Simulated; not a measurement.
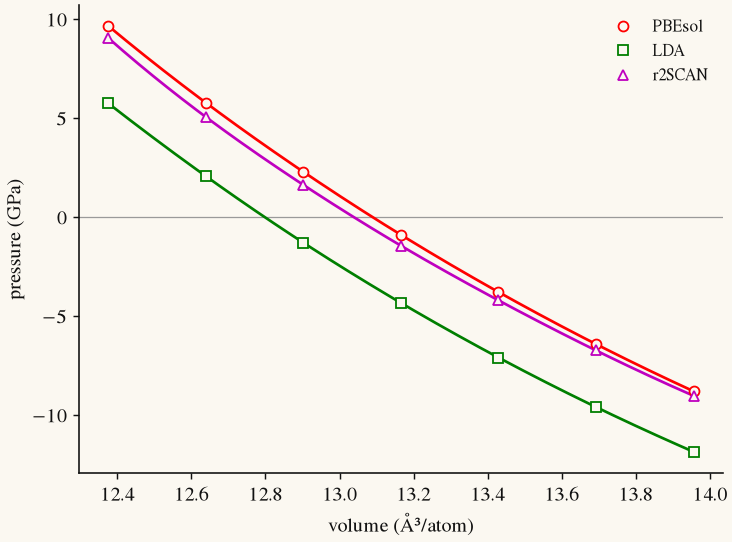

The plot gives the computed pressure against volume, with one curve for each functional, for Si₂Ni (space group Fm-3m).

Computed with an electronic-structure code: all-electron LAPW DFT, collinear spins; energies at scaled volumes of the given cell, shape and fractions fixed, counted from the fit's minimum, third-order Birch-Murnaghan fit. All runs: collinear spin.

k mesh 9×9×9; occupations Fermi–Dirac; smearing width 0.05 eV; potentials all electron LAPW, scalar relativistic.

The numbers behind the figure:

PBEsol:
| volume (Å³/atom) | pressure (GPa) |
| --- | --- |
| 12.38 | 9.64 |
| 12.64 | 5.76 |
| 12.90 | 2.27 |
| 13.17 | −0.91 |
| 13.43 | −3.80 |
| 13.69 | −6.43 |
| 13.96 | −8.81 |

LDA:
| volume (Å³/atom) | pressure (GPa) |
| --- | --- |
| 12.38 | 5.73 |
| 12.64 | 2.05 |
| 12.90 | −1.31 |
| 13.17 | −4.35 |
| 13.43 | −7.11 |
| 13.69 | −9.61 |
| 13.96 | −11.87 |

r2SCAN:
| volume (Å³/atom) | pressure (GPa) |
| --- | --- |
| 12.38 | 9.03 |
| 12.64 | 5.04 |
| 12.90 | 1.61 |
| 13.17 | −1.46 |
| 13.43 | −4.22 |
| 13.69 | −6.75 |
| 13.96 | −9.04 |

Limits of the calculation: the program warns: seeded moment not kept.

Wall-clock times with 3 atoms in the input: LDA equation of state, 50 s; PBEsol equation of state, 56 s; r2SCAN equation of state, 1.8 min. They ran on 4 threads of AMD EPYC 7R43 (Zen 3). This isn't a like-for-like benchmark. The hosts were shared, and the program was a development build.
